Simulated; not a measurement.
System: NaScO₂, space group R-3m (No. 166).

Input file:
```
crystal:
  lattice:
    - [1.5724553495, 0.9078575193, 5.4028789624]
    - [-1.5724553495, 0.9078575193, 5.4028789624]
    - [0.0, -1.8157150387, 5.4028789623]
  atoms:
    - { symbol: Na, position: [0.5, 0.5, 0.5] }
    - { symbol: Sc, position: [0.0, 0.0, 0.0] }
    - { symbol: O, position: [0.2655284722, 0.2655284722, 0.2655284722] }
    - { symbol: O, position: [0.7344715278, 0.7344715278, 0.7344715278] }
kpoints:
  mp_grid: { grid: [8, 8, 8] }
hamiltonian:
  xc: pbesol
scf:
  occupations: { method: fixed }
phonons:
  method: dfpt
  dielectric: true
  qpoints: [[0, 0, 0]]
  rigid_motions: translations
```

Run as:
```bash
dft run input.yaml --threads 2 --pin off --max-ram 2211MiB --backend cpu --events-out ev --progress --plain --runs-dir out
```

How it was computed, with an electronic-structure code: Born effective charges by linear response at the zone centre, in units of the proton charge, Cartesian axes of the given cell; DFT, PBEsol, plane waves, PAW. Level: PBEsol, no spin polarisation.

- periodic directions: 3
- potentials: PAW
- wave cutoff: 420 eV
- k mesh: 8×8×8

Describe the result: the mean Born effective charge of each atom. The cases: Na; Sc; O 1; O 2.

The largest in size is that of Sc, 3.49 e, and the charges add up to 0.00 e. Sc is the most anisotropic: its diagonal components run from 2.00 to 4.24 e.

```
atom  mean Born effective charge (e)  Born charge xx (e)  Born charge zz (e)
  Na                            1.11               0.965               1.404
  Sc                            3.49               4.235               2.001
 O 1                           -2.30              -2.600              -1.703
 O 2                           -2.30              -2.600              -1.703
```

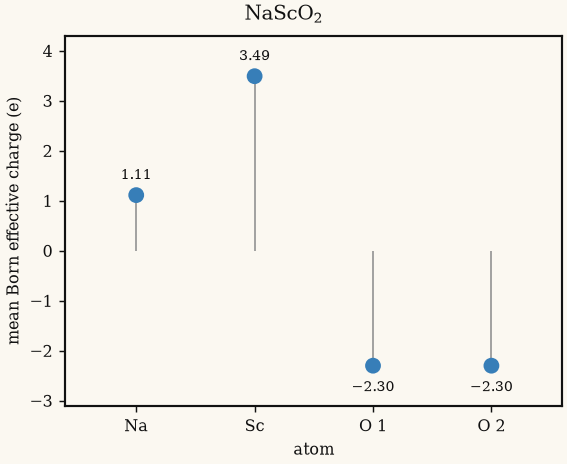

Run time: the PBEsol phonon run behind this took 2.2 min of wall time on 2 threads (processor not recorded). The program was a development build.
